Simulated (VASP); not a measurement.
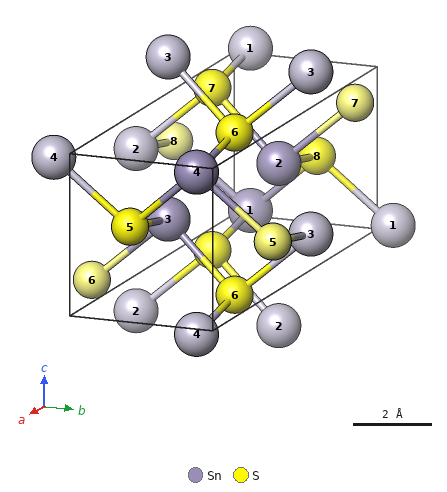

*The structure (ball-and-stick view of the cell of the calculation, seen slightly off an axis; neighbours outside the cell are drawn fainter; atoms are numbered from 1 in the order of the input).*

Near neighbours in the crystal (not all of them lie inside the picture): Sn has 3 S at 2.63 to 2.67 Å; S has 3 Sn at 2.63 to 2.67 Å.

## Run report: SnS, optical-spectrum calculation (part 1 of 4)

System: SnS (Pnma, 8 atoms in the cell).
Method: Kohn-Sham DFT of a periodic cell, PBE, VASP PAW PBE potentials, recommended, no spin polarisation (VASP 6.6.1).

The structure derives from an entry of the Crystallography Open Database.

INCAR
```
ALGO     = Normal         # electronic algorithm
CSHIFT   = 0.05         
EDIFF    = 1E-6           # SCF threshold, eV
ENCUT    = 420            # plane-wave cutoff, eV
GGA      = PE             # functional
ISIF     = 2              # what is computed and relaxed
ISMEAR   = 0              # smearing method
LASPH    = True           # aspherical terms in the spheres
LCHARG   = False          # write CHGCAR
LOPTICS  = True           # frequency-dependent dielectric function
LREAL    = False          # projectors in reciprocal space
LWAVE    = False          # write WAVECAR
NBANDS   = 64             # bands
NEDOS    = 1000           # points of the DOS
NELM     = 60             # most SCF steps
PREC     = Accurate       # precision mode
SIGMA    = 0.02           # smearing width, eV
```

KPOINTS
```
k-points
0
Gamma
  3 8 7
```

POSCAR
```
SnS
1.0
   11.2000000000      0.0000000000      0.0000000000
    0.0000000000      3.9870000000      0.0000000000
    0.0000000000      0.0000000000      4.3340000000
Sn S
4 4
Direct
    0.1194000000      0.2500000000      0.1198000000
    0.3806000000      0.7500000000      0.6198000000
    0.6194000000      0.2500000000      0.3802000000
    0.8806000000      0.7500000000      0.8802000000
    0.8508000000      0.2500000000      0.4793000000
    0.6492000000      0.7500000000      0.9793000000
    0.3508000000      0.2500000000      0.0207000000
    0.1492000000      0.7500000000      0.5207000000
```

Machine: 1 thread of Intel Xeon (Granite Rapids), 96 GiB of memory available, shared host.

Command:
```bash
cat potpaw_PBE.64/Sn_d/POTCAR potpaw_PBE.64/S/POTCAR > POTCAR
mpirun -np 1 vasp_std > vasp.out
```

OSZICAR
```
N       E                     dE             d eps       ncg     rms          rms(c)
DAV:   1     0.847135862057E+03    0.84714E+03   -0.30810E+04  5888   0.148E+03
DAV:   2     0.121663457262E+03   -0.72547E+03   -0.67500E+03  5136   0.488E+02
DAV:   3    -0.263405136431E+02   -0.14800E+03   -0.14204E+03  5760   0.166E+02
DAV:   4    -0.363926131532E+02   -0.10052E+02   -0.99510E+01  6080   0.466E+01
DAV:   5    -0.366950658166E+02   -0.30245E+00   -0.30221E+00  6168   0.878E+00    0.119E+01
DAV:   6    -0.353881949823E+02    0.13069E+01   -0.14752E+00  7168   0.622E+00    0.779E+00
DAV:   7    -0.354039427489E+02   -0.15748E-01   -0.87645E-01  6688   0.272E+00    0.296E+00
DAV:   8    -0.353954553853E+02    0.84874E-02   -0.70195E-02  7112   0.154E+00    0.521E-01
DAV:   9    -0.353951614992E+02    0.29389E-03   -0.10648E-02  6424   0.604E-01    0.190E-01
DAV:  10    -0.353953123586E+02   -0.15086E-03   -0.11866E-03  6448   0.157E-01    0.822E-02
DAV:  11    -0.353954403110E+02   -0.12795E-03   -0.33076E-04  7152   0.769E-02    0.539E-02
DAV:  12    -0.353954044948E+02    0.35816E-04   -0.64961E-05  6880   0.364E-02    0.154E-02
DAV:  13    -0.353954088241E+02   -0.43293E-05   -0.17075E-05  5664   0.139E-02    0.119E-02
DAV:  14    -0.353954086788E+02    0.14534E-06   -0.61864E-07  3864   0.552E-03
   1 F= -.35395409E+02 E0= -.35395409E+02  d E =-.209782E-13
 imaginary and real dielectric function
```

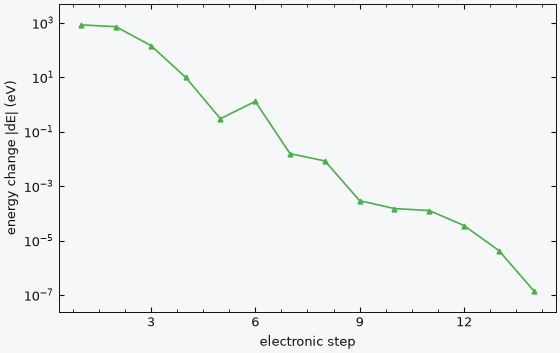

*Convergence of the self-consistent field: energy change |dE| against the electronic step.*

It takes 14 electronic steps. The density is held fixed in the first few steps, and dE rises again when its update begins.

Parts of OUTCAR
```
EDIFF = 1E-6
   ENCUT = 420
   GGA = PE
   ISIF = 2
   ISMEAR = 0
   LASPH = True
   LREAL = False
   NELM = 60
   PREC = Accurate

 ion  position               nearest neighbor table
   1  0.119  0.250  0.120-   7 2.63   8 2.67   8 2.67   4 3.49   4 3.49
   2  0.381  0.750  0.620-   8 2.63   7 2.67   7 2.67   3 3.49   3 3.49
   3  0.619  0.250  0.380-   5 2.63   6 2.67   6 2.67   2 3.49   2 3.49
   4  0.881  0.750  0.880-   6 2.63   5 2.67   5 2.67   1 3.49   1 3.49
   5  0.851  0.250  0.479-   3 2.63   4 2.67   4 2.67
   6  0.649  0.750  0.979-   4 2.63   3 2.67   3 2.67
   7  0.351  0.250  0.021-   1 2.63   2 2.67   2 2.67
   8  0.149  0.750  0.521-   2 2.63   1 2.67   1 2.67

  LATTYP: Found a simple orthorhombic cell.
 ALAT       =     3.9870000000
 B/A-ratio  =     1.0870328568
 C/A-ratio  =     2.8091296714

  Lattice vectors:

 A1 = (   0.0000000000,   3.9870000000,   0.0000000000)
 A2 = (   0.0000000000,   0.0000000000,   4.3340000000)
 A3 = (  11.2000000000,   0.0000000000,   0.0000000000)

Analysis of symmetry for initial positions (statically):
=====================================================================
 Subroutine PRICEL returns:
 Original cell was already a primitive cell.

 Routine SETGRP: Setting up the symmetry group for a
 simple orthorhombic supercell.

 Subroutine GETGRP returns: Found  8 space group operations
 (whereof  2 operations were pure point group operations)
 out of a pool of  8 trial point group operations.

The static configuration has the point symmetry S_2 .
 The point group associated with its full space group is D_2h.

Analysis of symmetry for dynamics (positions and initial velocities):
=====================================================================
 Subroutine PRICEL returns:
 Original cell was already a primitive cell.

 Routine SETGRP: Setting up the symmetry group for a
 simple orthorhombic supercell.

 Subroutine GETGRP returns: Found  8 space group operations
 (whereof  2 operations were pure point group operations)
 out of a pool of  8 trial point group operations.

The dynamic configuration has the point symmetry S_2 .
 The point group associated with its full space group is D_2h.

 Subroutine INISYM returns: Found  8 space group operations
 (whereof  2 operations are pure point group operations),
 and found     1 'primitive' translations

----------------------------------------------------------------------------------------

                                     Primitive cell

  volume of cell :     193.5322

  direct lattice vectors                    reciprocal lattice vectors
    11.200000000  0.000000000  0.000000000     0.089285714  0.000000000  0.000000000
     0.000000000  3.987000000  0.000000000     0.000000000  0.250815149  0.000000000
     0.000000000  0.000000000  4.334000000     0.000000000  0.000000000  0.230733733

  length of vectors
    11.200000000  3.987000000  4.334000000     0.089285714  0.250815149  0.230733733

  position of ions in fractional coordinates (direct lattice)
     0.119400000  0.250000000  0.119800000
     0.380600000  0.750000000  0.619800000
     0.619400000  0.250000000  0.380200000
     0.880600000  0.750000000  0.880200000
     0.850800000  0.250000000  0.479300000
     0.649200000  0.750000000  0.979300000
     0.350800000  0.250000000  0.020700000
     0.149200000  0.750000000  0.520700000

  ion indices of the primitive-cell ions
   primitive index   ion index
                 1           1
                 2           2
                 3           3
                 4           4
                 5           5
                 6           6
                 7           7
                 8           8

----------------------------------------------------------------------------------------

 KPOINTS: k-points

Automatic generation of k-mesh.
 Grid dimensions read from file:
 generate k-points for:    3    8    7

 Generating k-lattice:

  Cartesian coordinates                     Fractional coordinates (reciprocal lattice)
     0.029761905  0.000000000  0.000000000     0.333333333  0.000000000  0.000000000
     0.000000000  0.031351894  0.000000000     0.000000000  0.125000000  0.000000000
     0.000000000  0.000000000  0.032961962     0.000000000  0.000000000  0.142857143

  Length of vectors
     0.029761905  0.031351894  0.032961962

  Shift w.r.t. Gamma in fractional coordinates (k-lattice)
     0.000000000  0.000000000  0.000000000

 Subroutine IBZKPT returns following result:
 ===========================================

 Found     40 irreducible k-points:

 Following reciprocal coordinates:
            Coordinates               Weight
  0.000000  0.000000  0.000000      1.000000
  0.333333  0.000000  0.000000      2.000000
  0.000000  0.125000  0.000000      2.000000
  0.333333  0.125000  0.000000      4.000000
  0.000000  0.250000  0.000000      2.000000
  0.333333  0.250000  0.000000      4.000000
  0.000000  0.375000  0.000000      2.000000
  0.333333  0.375000  0.000000      4.000000
  0.000000  0.500000  0.000000      1.000000
  0.333333  0.500000  0.000000      2.000000
  0.000000  0.000000  0.142857      2.000000
  0.333333  0.000000  0.142857      4.000000
  0.000000  0.125000  0.142857      4.000000
  0.333333  0.125000  0.142857      8.000000
  0.000000  0.250000  0.142857      4.000000
  0.333333  0.250000  0.142857      8.000000
  0.000000  0.375000  0.142857      4.000000
  0.333333  0.375000  0.142857      8.000000
  0.000000  0.500000  0.142857      2.000000
  0.333333  0.500000  0.142857      4.000000
  0.000000  0.000000  0.285714      2.000000
  0.333333  0.000000  0.285714      4.000000
  0.000000  0.125000  0.285714      4.000000
  0.333333  0.125000  0.285714      8.000000
 [... further k-points ...]
   k-points           NKPTS =     40   k-points in BZ     NKDIM =     40   number of bands    NBANDS=     64
   number of dos      NEDOS =   1000   number of ions     NIONS =      8
   total plane-waves  NPLWV =  67200
   dimension x,y,z NGX =    80 NGY =   28 NGZ =   30
   dimension x,y,z NGXF=   160 NGYF=   56 NGZF=   60
   ions per type =               4   4
   NGX,Y,Z   is equivalent  to a cutoff of  11.87, 11.68, 11.51 a.u.
   NGXF,Y,Z  is equivalent  to a cutoff of  23.75, 23.35, 23.02 a.u.
 SYSTEM =  unknown system
   PREC   = accura    normal or accurate (medium, high low for compatibility)
   ISTART =      0    job   : 0-new  1-cont  2-samecut
   ICHARG =      2    charge: 1-file 2-atom 10-const
   ISPIN  =      1    spin polarized calculation?
   LNONCOLLINEAR =      F non collinear calculations
   LSORBIT =      F    spin-orbit coupling
   LASPH  =      T    aspherical Exc in radial PAW
   ENCUT  =  420.0 eV  30.87 Ry    5.56 a.u.  18.72  6.66  7.24*2*pi/ulx,y,z
   NELM   =     60;   NELMIN=  2; NELMDL= -5     # of ELM steps
   EDIFF  = 0.1E-05   stopping-criterion for ELM
   LREAL  =      F    real-space projection
   EDIFFG = 0.1E-04   stopping-criterion for IOM
   NSW    =      0    number of steps for IOM
   IBRION =     -1    ionic relax: 0-MD 1-quasi-New 2-CG
   NFREE  =      0    steps in history (QN), initial steepest desc. (CG)
   ISIF   =      2    stress and relaxation
   ISYM   =      2    0-nonsym 1-usesym 2-fastsym
   POTIM  = 0.5000    time-step for ionic-motion
   TEBEG  =    0.0;   TEEND  =   0.0 temperature during run
   PSTRESS=    0.0 pullay stress
   NELECT =      80.0000    total number of electrons
   NUPDOWN=      -1.0000    fix difference up-down
   EMIN   =  10.00;   EMAX   =-10.00  energy-range for DOS
   EFERMI =   0.00;   METHOD = LEGACY
   ISMEAR =     0;   SIGMA  =   0.02  broadening in eV -4-tet -1-fermi 0-gaus
   EFERMI_NEDOS =   21; number of points for ismear=-14 and -15
   IALGO  =     38    algorithm
   IMIX   =      4    mixing-type and parameters
     AMIX     =   0.40;   BMIX     =  1.00
     AMIX_MAG =   1.60;   BMIX_MAG =  1.00
  volume/ion in A,a.u.               =      24.19       163.25
  Fermi-wavevector in a.u.,A,eV,Ry     =   1.219515  2.304549 20.234810  1.487217
  Thomas-Fermi vector in A             =   2.354764
   LORBIT       =      0    0 simple, 1 ext, 2 COOP (PROOUT), +10 PAW based schemes
   GGA     = PE    functional components
   LHFCALC =     F    Hartree Fock is set to
   AEXX    =    0.0000 exact exchange contribution
   IVDW    =     0    specifies the selected vdW correction
   LEPSILON=     F    determine dielectric tensor
   LRPA    =     F    only Hartree local field effects (RPA)
 non-spin polarized calculation
 Gauss-broadening in eV      SIGMA  =   0.02
  energy-cutoff  :      420.00
  volume of cell :      193.53
 maximum number of plane-waves:      3816
 NGX is ok and might be reduce to    80
   NGX = 37   NGY = 13   NGZ = 15

 number of electron      80.0000023 magnetization

 Free energy of the ion-electron system (eV)
  ---------------------------------------------------
  ext. energy  EPLUGINS =         0.00000000
  ---------------------------------------------------
  free energy    TOTEN  =       -35.39540868 eV

  energy without entropy =      -35.39540868  energy(sigma->0) =      -35.39540868

 E-fermi :   6.3231     XC(G=0):  -9.8468     alpha+bet :-11.7002

 val. band max:        6.2280405493   @ k =   0.0000   0.0000   0.4286
 cond. band min:       7.1489666816   @ k =   0.0000   0.0000   0.0000
 fundamental gap:      0.9209261323
 Fermi energy:         6.3230775658

 k-point     1 :       0.0000    0.0000    0.0000
  band No.  band energies     occupation
      1     -15.0803      2.00000
      2     -15.0640      2.00000
      3     -15.0590      2.00000
      4     -15.0528      2.00000
      5     -15.0489      2.00000
      6     -15.0435      2.00000
      7     -15.0432      2.00000
      8     -15.0372      2.00000
      9     -15.0362      2.00000
     10     -15.0355      2.00000
     11     -15.0309      2.00000
     12     -15.0185      2.00000
     13     -15.0182      2.00000
     14     -15.0117      2.00000
     15     -14.9899      2.00000
     16     -14.9899      2.00000
     17     -14.9780      2.00000
     18     -14.9766      2.00000
     19     -14.9702      2.00000
     20     -14.9579      2.00000
     21      -7.6479      2.00000
     22      -7.3250      2.00000
     23      -6.3860      2.00000
     24      -5.8901      2.00000
     25      -1.0304      2.00000
     26       0.0418      2.00000
     27       0.6599      2.00000
     28       1.5141      2.00000
     29       1.5339      2.00000
     30       2.5732      2.00000
     31       2.6738      2.00000
     32       2.7561      2.00000
     33       3.0290      2.00000
     34       3.0666      2.00000
     35       3.7865      2.00000
     36       4.0744      2.00000
     37       4.2958      2.00000
     38       5.0286      2.00000
     39       5.4153      2.00000
     40       5.6779      2.00000
     41       7.1490      0.00000
     42       9.1406      0.00000
     43       9.1812      0.00000
     44       9.2495      0.00000
     45       9.5667      0.00000
     46       9.9462      0.00000
     47      10.3560      0.00000
     48      11.1587      0.00000
     49      11.2551      0.00000
     50      11.5011      0.00000
     51      11.8464      0.00000
     52      12.4819      0.00000
```

Timing: the VASP run behind this (8 atoms in its input) needed 4.9 min of wall time on one MPI rank of Intel Xeon 6975P-C (Granite Rapids). The machine was shared with other jobs.
